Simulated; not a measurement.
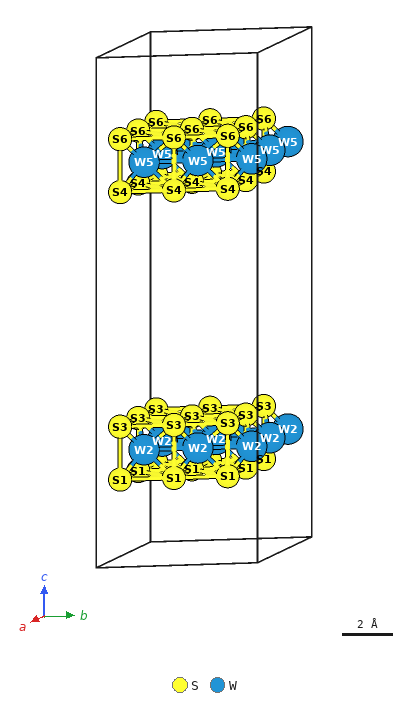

Figure 1. The input geometry (ball-and-stick view of the 3 × 3 repeat of the cell, with the vacuum cut short, seen slightly off an axis; atoms are numbered from 1 in the order of the input). Near neighbours in the crystal (not all of them lie inside the picture): S has 7 S at 2.18 to 2.23 Å and 3 W at 1.69 Å; W has 6 S at 1.69 Å and 6 W at 2.23 Å.

**Single-point calculation, with input and output: WS₂**

WS₂ (slab, 6 atoms in the cell), computed with DFT, r2SCAN, plane waves, PAW, no spin polarisation.

The structure derives from a Materials Project entry. Some settings of this run were made unusual or wrong on purpose. Figures and captions count atoms from 1; the log counts them from 0 in places.

## Input
```yaml
crystal:
  lattice:
    - [2.22676678, 0.0, 0.0]
    - [-1.11338339, 1.9284366, 0.0]
    - [0.0, 0.0, 24.54823957]
  atoms:
    - { symbol: S, position: [0.6666666667, 0.3333333333, 0.213864623] }
    - { symbol: W, position: [0.3333333333, 0.6666666667, 0.258322426] }
    - { symbol: S, position: [0.6666666667, 0.3333333333, 0.302780229] }
    - { symbol: S, position: [0.6666666667, 0.3333333333, 0.697219771] }
    - { symbol: W, position: [0.3333333333, 0.6666666667, 0.741677574] }
    - { symbol: S, position: [0.6666666667, 0.3333333333, 0.786135377] }
basis:
  ecutwfc: 500
kpoints:
  mp_grid: { grid: [9, 9, 1] }
hamiltonian:
  xc: r2scan
scf:
  occupations: { method: gaussian, width: 0.05 }
  max_iter: 100
output:
  forces: true
  eigenvalues: true
efield:
  axis: 3
  dipole_correction: true
  ramp_width: 0.04
```

Run on 1 thread of Arm Neoverse V1, 24 GiB of memory available, shared host.

Launched with:
```bash
dft run input.yaml --threads 1 --pin off --max-ram 2560MiB --backend cpu --events-out ev --progress --plain --runs-dir out
```

## What the program printed
```
Engine: dft, aarch64-unknown-linux-gnu
Pseudopotentials: kind: paw
Pseudopotential: S, paw, valence charge 6, recommended cutoff 500 eV (meta_gga), S.paw
Pseudopotential: W, paw, valence charge 14, recommended cutoff 500 eV (meta_gga), W.paw
Functional definition: r2SCAN
  parameter k0 = 0.174
  parameter k1 = 0.065
  parameter a1 = 4.9479
  exchange = r2scan_x(k0 = k0, k1 = k1, a1 = a1)
  correlation = r2scan_c
Crystal: 6 atoms, lattice volume = 105.415 Å³
Basis set: ecut = 500 eV, 2579 PW (Γ), exchange–correlation on 72×72×720 points (64 copies of the dense FFT grid, shifted against one another)
Bands: 32, of which v1, the nominal top of the filled ones, is band 26 counted from 1 (25 counted from 0)
Symmetry: 6 space group operations
k-points: 12 of 81 (time reversal used)
Non-local potential: S, projectors of the file, l = 0: 2, l = 1: 2, l = 2: 2
Non-local potential: W, projectors of the file, l = 0: 3, l = 1: 2, l = 2: 2, l = 3: 1
PAW form: soft (Blöchl's): semilocal exchange-correlation on the pseudo side does not see the compensation charge
PAW frozen core: S, regenerated for the run's functional (the file was generated under x = pbe(κ = 0.804, μ = 0.2195149727645171), c = pbe(β = 0.06672455060314922))
PAW frozen core: W, regenerated for the run's functional (the file was generated under x = pbe(κ = 0.804, μ = 0.2195149727645171), c = pbe(β = 0.06672455060314922))
PAW one-centre angular grid: S, 302 points (default); XC on 160 Gauss nodes
PAW one-centre angular grid: W, 590 points (default); XC on 160 Gauss nodes
Initial density: superposition of atomic densities (neutral atoms: chi_scale 0, normalization atom), corrected by the library's trained network
Initial wavefunctions: pseudopotential atomic-orbital guess
Functional: x = r2scan, c = r2scan; τ floored in thin density (d = 2e-4 eV/Å³)
SCF iter   1: F=—  HF=-24854.611368 eV  |F-HF|=—  |Δ(HF+E_count)|=         —  Δρ=6.73e-1  dr2=1.40e4  dr2_τ=2.09e1  ethr=1.77e-3  p=-0.000 e·Å  D=-1.97e-15 V/Å  ΔV_dip=0.00 eV  dr2_dipole=5.12e-6  V_vac-E_F(+/−)=-26.35/-26.89 eV  ⟨swp⟩=18.2  Hψ=3852  notcnv=0  defer=3
efield: sawtooth ramp at fractional position 0.9800 (placed from the atoms, in the widest stretch of the axis that holds none; the zero of the levels goes with the place), width 0.0400; the density the first Hamiltonian is built on has a dipole p = -0.000 e·Å; the dipole correction subtracts the counter field D = -1.97e-15 V/Å, which shifts the + side's vacuum level by +0.00 eV against the − side's; the planar-averaged density in the ramp window peaks in size at 2.1e-2 e/Å³
preconditioner: auto → LDOS  [metal: Δε(μ)=0.050 eV  Ē_g=14.588 eV  σ=0.050 eV  W_gap=0.42  n_scr=18 (ndim 8)  ℏωp=25.1 eV  f_vac=0.569  D(μ)=11.32/eV (n_scr^D=172)  β→1.0]
SCF iter   2: F=—  HF=-24386.630866 eV  |F-HF|=—  |Δ(HF+E_count)|=    4.68e2  Δρ=5.61e-1  dr2=7.75e2  dr2_τ=1.88e4  ethr=1.77e-3  p=-0.000 e·Å  D=-2.69e-4 V/Å  ΔV_dip=0.01 eV  dr2_dipole=1.07e-2  V_vac-E_F(+/−)=-0.66/-1.13 eV  ⟨swp⟩=23.3  Hψ=7916  notcnv=1  defer=26
SCF iter   3: F=—  HF=-24313.666079 eV  |F-HF|=—  |Δ(HF+E_count)|=    7.30e1  Δρ=2.23e-1  dr2=5.08e2  dr2_τ=2.03e2  ethr=1.77e-3  p=-0.003 e·Å  D=-4.41e-3 V/Å  ΔV_dip=0.11 eV  dr2_dipole=4.85e2  V_vac-E_F(+/−)=5.96/6.00 eV  ⟨swp⟩=17.0  Hψ=4674  notcnv=0  defer=31
SCF iter   4: F=—  HF=-24306.816790 eV  |F-HF|=—  |Δ(HF+E_count)|=    6.85e0  Δρ=1.06e-1  dr2=1.54e2  dr2_τ=5.25e2  ethr=1.77e-3  p=0.057 e·Å  D=9.71e-2 V/Å  ΔV_dip=-2.38 eV  dr2_dipole=6.21e1  V_vac-E_F(+/−)=2.34/4.79 eV  ⟨swp⟩=19.5  Hψ=4128  notcnv=0  defer=41
SCF iter   5: F=—  HF=-24294.222177 eV  |F-HF|=—  |Δ(HF+E_count)|=    1.26e1  Δρ=6.29e-2  dr2=2.04e1  dr2_τ=7.58e1  ethr=1.77e-3  p=0.052 e·Å  D=8.94e-2 V/Å  ΔV_dip=-2.19 eV  dr2_dipole=1.70e-1  V_vac-E_F(+/−)=8.15/10.53 eV  ⟨swp⟩=12.1  Hψ=2201  notcnv=0  defer=35
SCF iter   6: F=—  HF=-24291.535868 eV  |F-HF|=—  |Δ(HF+E_count)|=    2.69e0  Δρ=2.19e-2  dr2=5.95e0  dr2_τ=7.41e-2  ethr=1.77e-3  p=-0.055 e·Å  D=-9.45e-2 V/Å  ΔV_dip=2.32 eV  dr2_dipole=2.29e-1  V_vac-E_F(+/−)=18.54/16.59 eV  ⟨swp⟩=9.8  Hψ=1782  notcnv=0  defer=31
SCF iter   7: F=—  HF=-24290.768992 eV  |F-HF|=—  |Δ(HF+E_count)|=   7.67e-1  Δρ=1.49e-2  dr2=4.89e0  dr2_τ=3.62e-2  ethr=1.77e-3  p=0.023 e·Å  D=3.94e-2 V/Å  ΔV_dip=-0.97 eV  dr2_dipole=7.36e-2  V_vac-E_F(+/−)=16.90/18.22 eV  ⟨swp⟩=8.8  Hψ=1367  notcnv=0  defer=19
SCF iter   8: F=—  HF=-24290.263671 eV  |F-HF|=—  |Δ(HF+E_count)|=   5.05e-1  Δρ=1.08e-2  dr2=3.59e0  dr2_τ=1.27e-2  ethr=1.77e-3  p=-0.004 e·Å  D=-7.41e-3 V/Å  ΔV_dip=0.18 eV  dr2_dipole=2.97e-3  V_vac-E_F(+/−)=16.70/16.84 eV  ⟨swp⟩=6.1  Hψ=813  notcnv=0  defer=18
SCF iter   9: F=—  HF=-24289.534430 eV  |F-HF|=—  |Δ(HF+E_count)|=   7.29e-1  Δρ=9.07e-3  dr2=2.59e0  dr2_τ=1.12e-2  ethr=1.77e-3  p=0.004 e·Å  D=6.19e-3 V/Å  ΔV_dip=-0.15 eV  dr2_dipole=1.04e-3  V_vac-E_F(+/−)=14.51/14.93 eV  ⟨swp⟩=3.9  Hψ=530  notcnv=0  defer=17
SCF iter  10: F=—  HF=-24288.437642 eV  |F-HF|=—  |Δ(HF+E_count)|=    1.10e0  Δρ=1.02e-2  dr2=8.47e-1  dr2_τ=5.51e-1  ethr=1.77e-3  p=0.006 e·Å  D=9.80e-3 V/Å  ΔV_dip=-0.24 eV  dr2_dipole=2.77e-2  V_vac-E_F(+/−)=10.09/10.49 eV  ⟨swp⟩=5.8  Hψ=757  notcnv=0  defer=18
SCF iter  11: F=—  HF=-24288.078958 eV  |F-HF|=—  |Δ(HF+E_count)|=   3.59e-1  Δρ=3.83e-3  dr2=1.26e-1  dr2_τ=4.03e-2  ethr=1.63e-3  p=-0.003 e·Å  D=-5.02e-3 V/Å  ΔV_dip=0.12 eV  dr2_dipole=6.85e-2  V_vac-E_F(+/−)=3.67/3.55 eV  ⟨swp⟩=7.7  Hψ=1055  notcnv=0  defer=20
SCF iter  12: F=—  HF=-24288.074939 eV  |F-HF|=—  |Δ(HF+E_count)|=   4.02e-3  Δρ=1.55e-3  dr2=9.71e-3  dr2_τ=4.32e-4  ethr=2.42e-4  p=0.001 e·Å  D=2.57e-3 V/Å  ΔV_dip=-0.06 eV  dr2_dipole=1.01e-3  V_vac-E_F(+/−)=4.10/4.17 eV  ⟨swp⟩=5.6  Hψ=806  notcnv=0  defer=24
SCF iter  13: F=—  HF=-24288.076349 eV  |F-HF|=—  |Δ(HF+E_count)|=   1.41e-3  Δρ=7.53e-4  dr2=2.09e-3  dr2_τ=2.32e-4  ethr=1.87e-5  p=-0.001 e·Å  D=-1.46e-3 V/Å  ΔV_dip=0.04 eV  dr2_dipole=1.74e-4  V_vac-E_F(+/−)=4.18/4.14 eV  ⟨swp⟩=4.9  Hψ=1019  notcnv=0  defer=22
SCF iter  14: F=—  HF=-24288.076070 eV  |F-HF|=—  |Δ(HF+E_count)|=   2.79e-4  Δρ=1.89e-4  dr2=7.24e-5  dr2_τ=4.56e-6  ethr=4.02e-6  p=0.000 e·Å  D=2.28e-5 V/Å  ΔV_dip=-0.00 eV  dr2_dipole=1.10e-7  V_vac-E_F(+/−)=4.10/4.11 eV  ⟨swp⟩=4.2  Hψ=894  notcnv=0  defer=17
SCF iter  15: F=—  HF=-24288.076130 eV  |F-HF|=—  |Δ(HF+E_count)|=   5.98e-5  Δρ=6.22e-5  dr2=7.84e-6  dr2_τ=8.14e-7  ethr=1.39e-7  p=0.000 e·Å  D=1.04e-4 V/Å  ΔV_dip=-0.00 eV  dr2_dipole=6.23e-6  V_vac-E_F(+/−)=4.11/4.11 eV  ⟨swp⟩=4.0  Hψ=1030  notcnv=0  defer=17
SCF iter  16: F=—  HF=-24288.076136 eV  |F-HF|=—  |Δ(HF+E_count)|=   5.91e-6  Δρ=2.02e-5  dr2=1.35e-6  dr2_τ=7.96e-8  ethr=1.51e-8  p=0.000 e·Å  D=1.13e-4 V/Å  ΔV_dip=-0.00 eV  dr2_dipole=1.89e-6  V_vac-E_F(+/−)=4.10/4.11 eV  ⟨swp⟩=3.9  Hψ=925  notcnv=0  defer=16
SCF iter  17: F=—  HF=-24288.076136 eV  |F-HF|=—  |Δ(HF+E_count)|=   1.21e-7  Δρ=7.25e-6  dr2=4.41e-7  dr2_τ=6.50e-9  ethr=2.59e-9  p=0.000 e·Å  D=1.69e-5 V/Å  ΔV_dip=-0.00 eV  dr2_dipole=4.75e-7  V_vac-E_F(+/−)=4.10/4.11 eV  ⟨swp⟩=3.7  Hψ=837  notcnv=0  defer=16
SCF iter  18: F=-24288.076136 eV  HF=-24288.076136 eV  |F-HF|=1.97e-7  |Δ(HF+E_count)|=   6.50e-8  Δρ=2.33e-6  dr2=8.44e-8  dr2_τ=9.82e-10  ethr=1.92e-10  p=0.000 e·Å  D=1.61e-5 V/Å  ΔV_dip=-0.00 eV  dr2_dipole=1.24e-7  V_vac-E_F(+/−)=4.10/4.11 eV  ⟨swp⟩=34.2  Hψ=5035  notcnv=0
WARN: efield: at this solve's end the planar-averaged density reaches 5.41e-5 e/Å³ inside the ramp window [0.9393, 0.0607] (bound 1e-5 e/Å³); the window's nearer edge stands 3.76 Å from this solve's nearest atom along the axis. Its work functions, free energy, forces, stress, dipole, levels and responses can be off, and this figure does not tell by how much. A short vacuum, a low `basis.ecutwfc` or `basis.ecutrho_ratio` and negative occupations (`scf.occupations.method`) can put density there. See the manual's quickstart, § The vacuum guard
SCF 1 converged in 18 iterations: F = -24288.076136 eV  dr2 = 8.44e-8
  greatest PAW one-centre occupation: 1.009 electrons in one spin orbital (limit 2), on the W atom at site 4 (counted from 0), in its partial waves of l = 1
```

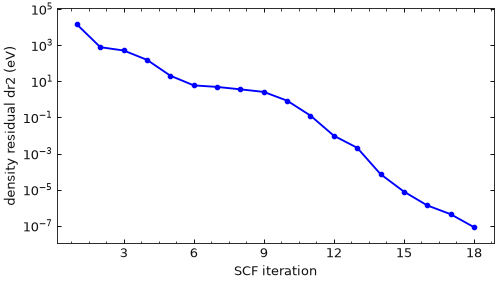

Figure 2. Convergence of the self-consistent field: density residual dr2 against the SCF iteration. The residual falls at every step.

```
SCF converged after 18 iterations
Free energy (F): -24288.076136 eV
Harris-Foulkes:  -24288.076136 eV  (|F-HF|=1.97e-7)
Internal energy: -24288.075203 eV  (E = F + TS)
E sigma→0 (E₀):  -24288.075669 eV
Entropy (-TS):   -0.000933 eV (-0.155 meV/atom)
Fermi energy:    11.727859 eV
Dipole field:    D = -0.000636 V/Å  (p = -0.000371 e·Å, saw-weighted, corrected)
Work function:   Φ+ = 4.1124 eV   Φ− = 4.0971 eV
Levels:          The Fermi level and band energies are counted from a zero that moves with the ramp; work functions are not
Vacuum region:   at the solve's end the planar-averaged density reaches 5.41e-5 e/Å³ inside the ramp window [0.9393, 0.0607] (bound 1e-5 e/Å³)
--- Per-component energies (eV) ---
  E_band       = -701.122182
  E_kinetic    = 1752.298980
  E_local      = -33853.876869  (includes V_loc(G=0)·N_el)
  E_nonlocal   = 186.295951
  E_hartree    = 16275.026897
  E_xc         = -971.521708
  E_vxc        = -1054.672393  (∫ρ·V_xc dr)
  E_paw        = -19673.608968  (= ΣΔE_a)
  E_vpaw       = -337.437442  (= ΣTr[D̂ρ^β])
  E_aug_tail   = -0.000118  (compensation charges beyond the density's cutoff)
  E_vtau       = 56.215796  (kinetic-family band-sum trace: ∫τ·v_τ [+ j·A + Jᵃ·Aᵃ] dr)
  E_efield     = 0.000000  (sawtooth field / dipole correction)
  E_vefield    = 0.000000  (∫n·V_field dr)
  E_ewald      = 11998.925595
  E_core_change = -1.614965  (= ΣΔE_core)
  E_smearing   = -0.000933  (= −TS)
  E_closure    = 0.000000  (closes the sum)
  Σ components = -24288.076136   (vs F -24288.076136, Δ=0.00e0)
--- Forces (eV/Å), atoms counted from 1 ---
  atom   1  S     -0.00000000    -0.00000000   -74.28420054
  atom   2  W      0.00000000     0.00000000     0.00017629
  atom   3  S      0.00000000    -0.00000000    74.28414062
  atom   4  S     -0.00000000    -0.00000000   -74.28415131
  atom   5  W      0.00000000     0.00000000     0.00000477
  atom   6  S      0.00000000    -0.00000000    74.28413638
  max |Σ_I F_I| component: 1.06e-4 eV/Å
--- Band table (eV; the first three rows and the last of 12) ---
  k-point 0: bands = ["-69.5145", "-69.5144", "-37.0569", "-37.0567", "-30.2487", "-30.2487", "-30.2486", "-30.2486", "-13.5386", "-13.5384", "-7.8749", "-7.8747", "-6.9898", "-6.9896", "-1.4606", "-1.4606", "-1.4604", "-1.4604", "4.2641", "4.2641", "4.2642", "4.2642", "6.6371", "6.6374", "8.0643", "8.0648", "14.3391", "14.3550", "14.7670", "15.1186", "15.3184", "15.3184"]
  k-point 1: bands = ["-69.3289", "-69.3288", "-36.8193", "-36.8192", "-31.7593", "-31.7592", "-30.5549", "-30.5548", "-12.7043", "-12.7042", "-7.0919", "-7.0918", "-6.7997", "-6.7995", "-2.0134", "-2.0133", "-0.2103", "-0.2102", "1.4038", "1.4040", "3.3452", "3.3454", "6.9420", "6.9423", "9.8137", "9.8146", "14.8712", "14.9688", "15.4482", "15.6250", "15.9926", "16.3218"]
  k-point 2: bands = ["-68.8374", "-68.8373", "-36.1743", "-36.1742", "-34.8663", "-34.8662", "-31.2635", "-31.2634", "-11.0377", "-11.0375", "-8.1851", "-8.1849", "-6.8447", "-6.8445", "-0.9249", "-0.9247", "0.3136", "0.3137", "1.6239", "1.6241", "3.2261", "3.2262", "7.3916", "7.3918", "9.3964", "9.3966", "12.9377", "12.9393", "15.7426", "15.8225", "16.9784", "16.9786"]
  k-point 11: bands = ["-67.5032", "-67.5031", "-38.1291", "-38.1290", "-36.6020", "-36.6018", "-34.3173", "-34.3172", "-9.9618", "-9.9616", "-9.1289", "-9.1288", "-2.6632", "-2.6630", "-1.6912", "-1.6910", "-0.5110", "-0.5109", "3.7523", "3.7525", "5.7211", "5.7213", "7.0247", "7.0249", "7.5869", "7.5870", "11.7825", "11.7827", "12.8479", "12.8480", "19.5460", "19.5463"]
```

## Outcome

| quantity | value |
| --- | --- |
| outcome | converged |
| electrons treated | 52 |
| free energy | −24288.0761 eV |
| Fermi energy | 11.728 eV |
| gap on the k-point mesh | 0.13 eV |
| largest force (length of the vector) | 74.284 eV/Å |
| wall time | 43 s |
| peak memory | 0.54 GiB |

The input was spoiled on purpose: a lattice far too small (`crystal.lattice`). The atoms are squeezed together and the pressure is enormous. The program still converged; that alone doesn't make its numbers results for the intended system. Notes on the run: the density in the vacuum is higher than it should be, so vacuum levels may be off.
